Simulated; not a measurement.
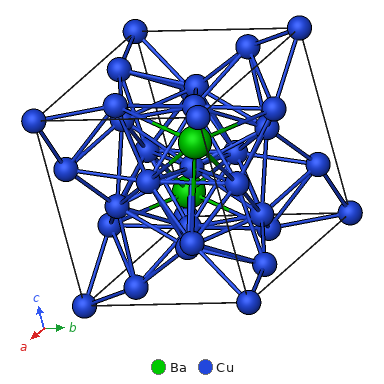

System: BaCu₁₃, space group Fm-3c (No. 226). The picture shows the cell.

Cell as given: a = 8.314 Å, b = 8.314 Å, c = 8.314 Å, α = 60.00°, β = 60.00°, γ = 60.00°; 28 atoms.

Input of one of the runs behind the figure:
```
crystal:
  lattice:
    - [0.0, 5.8032954561, 5.8032954561]
    - [5.8032954561, 0.0, 5.8032954561]
    - [5.8032954561, 5.8032954561, 0.0]
  atoms:
    - { symbol: Ba, position: [0.25, 0.25, 0.25] }
    - { symbol: Ba, position: [0.75, 0.75, 0.75] }
    - { symbol: Cu, position: [0.5, 0.5, 0.5] }
    - { symbol: Cu, position: [0.0, 0.0, 0.0] }
    - { symbol: Cu, position: [0.79400094, 0.43491617, 0.56508383] }
    - { symbol: Cu, position: [0.29400094, 0.70599906, 0.06508383] }
    - { symbol: Cu, position: [0.06508383, 0.93491617, 0.29400094] }
    - { symbol: Cu, position: [0.29400094, 0.93491617, 0.70599906] }
    - { symbol: Cu, position: [0.93491617, 0.29400094, 0.06508383] }
    - { symbol: Cu, position: [0.93491617, 0.70599906, 0.29400094] }
    - { symbol: Cu, position: [0.06508383, 0.29400094, 0.70599906] }
    - { symbol: Cu, position: [0.56508383, 0.43491617, 0.20599906] }
    - { symbol: Cu, position: [0.20599906, 0.43491617, 0.79400094] }
    - { symbol: Cu, position: [0.43491617, 0.20599906, 0.56508383] }
    - { symbol: Cu, position: [0.20599906, 0.79400094, 0.56508383] }
    - { symbol: Cu, position: [0.43491617, 0.56508383, 0.79400094] }
    - { symbol: Cu, position: [0.56508383, 0.79400094, 0.43491617] }
    - { symbol: Cu, position: [0.79400094, 0.20599906, 0.43491617] }
    - { symbol: Cu, position: [0.79400094, 0.56508383, 0.20599906] }
    - { symbol: Cu, position: [0.06508383, 0.70599906, 0.93491617] }
    - { symbol: Cu, position: [0.70599906, 0.29400094, 0.93491617] }
    - { symbol: Cu, position: [0.70599906, 0.93491617, 0.06508383] }
    - { symbol: Cu, position: [0.29400094, 0.06508383, 0.93491617] }
    - { symbol: Cu, position: [0.93491617, 0.06508383, 0.70599906] }
    - { symbol: Cu, position: [0.70599906, 0.06508383, 0.29400094] }
    - { symbol: Cu, position: [0.56508383, 0.20599906, 0.79400094] }
    - { symbol: Cu, position: [0.43491617, 0.79400094, 0.20599906] }
    - { symbol: Cu, position: [0.20599906, 0.56508383, 0.43491617] }
basis:
  ecutwfc: 420
kpoints:
  mp_grid: { grid: [6, 6, 6] }
hamiltonian:
  xc: pbe
scf:
  occupations: { method: gaussian, width: 0.1 }
output:
  forces: true
  stress: true
  eigenvalues: true
relax:
  adjacent_minimum: "off"
  f_tol: 0.005
  max_steps: 80
  cell: { stress_tol: 0.05 }
```

Launched with:
```bash
dft run input.yaml --threads 4 --pin off --max-ram 10240MiB --backend cpu --events-out ev --progress --plain --runs-dir out
```

Calculation: third-order Birch-Murnaghan fit to density functional energies at scaled volumes of the given relaxed cell, shape and atoms relaxed at each volume (as far as symmetry leaves them free); energies count from the fitted minimum; plane waves with PAW datasets, Γ-centred k mesh. Level: PBE, no spin polarisation.

wave cutoff 420 eV; k mesh 6×6×6; occupations Gaussian; smearing width 0.1 eV.

What does the calculation give for the energy above the minimum and pressure against volume? The volume takes the values 12.773, 13.209, 13.644, 14.080, 14.515, 14.950, 15.386, 15.967 Å³/atom.

A third-order Birch–Murnaghan fit gives V0 = 14.51 Å³/atom, B0 = 97.4 GPa and B′ = 5.3. The energy above the minimum is 82.5 meV/atom at volume 12.773 Å³/atom and 36.3 meV/atom at 15.967 Å³/atom; the lowest computed point is at volume 14.515 Å³/atom (0.0 meV/atom). The pressure falls from 17.35 GPa at volume 12.773 Å³/atom to −7.15 GPa at 15.967 Å³/atom, and changes sign near 14.51 Å³/atom. The solid is metallic at every point.

| volume (Å³/atom) | energy above the minimum (meV/atom) | pressure (GPa) |
| --- | --- | --- |
| 12.773 | 82.5 | 17.35 |
| 13.209 | 43.2 | 11.75 |
| 13.644 | 17.9 | 7.08 |
| 14.080 | 4.1 | 3.20 |
| 14.515 | 0.0 | −0.03 |
| 14.950 | 3.8 | −2.69 |
| 15.386 | 14.3 | −4.88 |
| 15.967 | 36.3 | −7.15 |

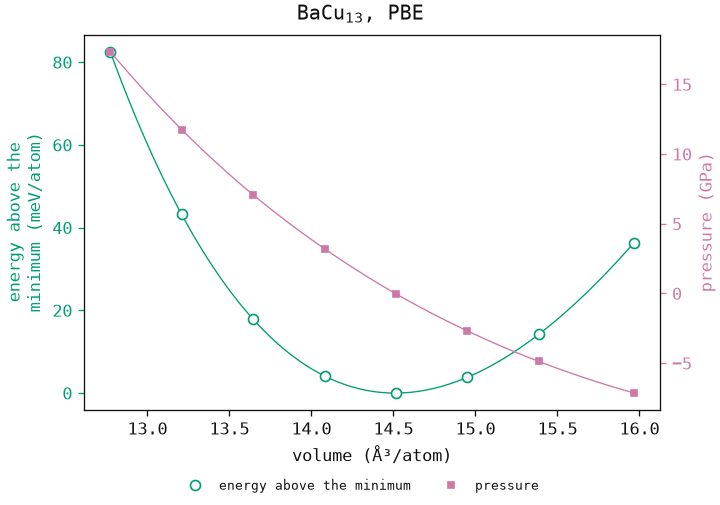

Wall times with 28 atoms in the input, where recorded: PBE relaxation (7 runs), 3 to 4.2 min each; PBE cell relaxation, 6.5 min. They ran on 4 threads of Arm Neoverse V1. Each time covers all that its run computed. The hosts were shared, so the times are rough. The program was a development build.
